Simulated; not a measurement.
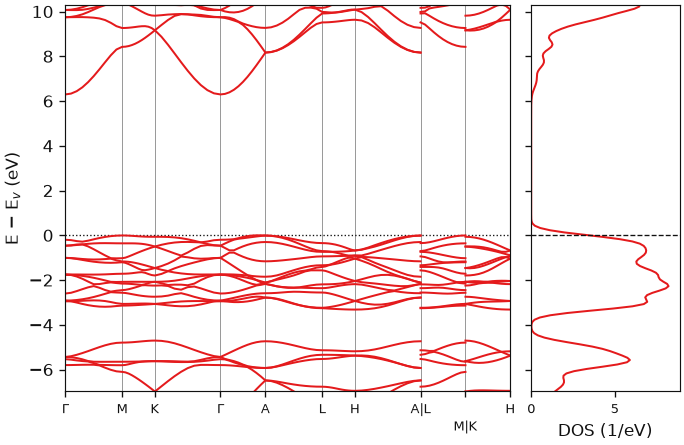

Band structure and density of states. Energies are counted from the top of the valence band. The DOS curve is built from the levels of the k mesh with Gaussians 0.55 eV wide, which also blur the band edges; ripples of that width can come from the mesh.

This input was run:

```yaml
crystal:
  lattice:
    - [5.0605222284, 0.0, 0.0]
    - [-2.5302611142, 4.3825408062, 0.0]
    - [0.0, 0.0, 5.54135331]
  atoms:
    - { symbol: Si, position: [0.5, 0.0, 0.0] }
    - { symbol: Si, position: [0.5, 0.5, 0.6666666667] }
    - { symbol: Si, position: [0.0, 0.5, 0.3333333333] }
    - { symbol: O, position: [0.20860537, 0.79139463, 0.1666666667] }
    - { symbol: O, position: [0.20860537, 0.41721074, 0.5] }
    - { symbol: O, position: [0.41721074, 0.20860537, 0.8333333333] }
    - { symbol: O, position: [0.79139463, 0.20860537, 0.1666666667] }
    - { symbol: O, position: [0.79139463, 0.58278926, 0.5] }
    - { symbol: O, position: [0.58278926, 0.79139463, 0.8333333333] }
hamiltonian:
  xc: r2scan
  pseudopotentials: { kind: paw }
kpoints:
  mp_grid: { grid: [6, 6, 5] }
  band_path:
    path:
      - [[0.0, 0.0, 0.0], [0.5, 0.0, 0.0], [0.3333333333, 0.3333333333, 0.0], [0.0, 0.0, 0.0], [0.0, 0.0, 0.5], [0.5, 0.0, 0.5], [0.3333333333, 0.3333333333, 0.5], [0.0, 0.0, 0.5]]
      - [[0.5, 0.0, 0.5], [0.5, 0.0, 0.0]]
      - [[0.3333333333, 0.3333333333, 0.0], [0.3333333333, 0.3333333333, 0.5]]
    npoints: 10
scf:
  occupations: { method: fermi_dirac, width: 0.05 }
  n_extra_bands: 22
output:
  forces: true
  stress: true
  eigenvalues: true
  fatbands: false
```

System: SiO$_{2}$, space group P6_422 (No. 181), 9 atoms in the cell.

Method: r2SCAN, built-in PAW, no spin polarisation, no spin-orbit coupling, 6×6×5 k mesh, 500 eV cutoff.

Q: Metal, semiconductor or insulator, and what is the gap?

A: The material is gapped. The gap along this path is 6.30 eV and indirect, from the valence-band top between Γ and A to the conduction-band bottom at Γ; the smallest direct gap is 6.50 eV, at Γ. At M the top valence band lies only 0.01 eV lower.

Q: How much do the top valence band and the lowest conduction band disperse along the path?

A: The top valence band spans 0.7 eV and the lowest conduction band 3.3 eV.

Q: What are the direct gaps at Γ, K and M?

A: The direct gaps are 6.50 eV at Γ, 9.23 eV at K and 8.43 eV at M.

The PAW data sets were made with another functional. LDA, GGA and most meta-GGA functionals understate gaps. The usual form of SiO2 is α-quartz.

Timing: the r2SCAN band structure behind this (9 atoms in its input) needed 14 s of wall time on 4 threads of Arm Neoverse V2, with a peak memory of 0.81 GiB. Launch command: `dft run input.yaml --threads 4 --pin off --max-ram 11264MiB --backend cpu --events-out ev --progress --plain --runs-dir out`. The host was shared, and the program was a development build.
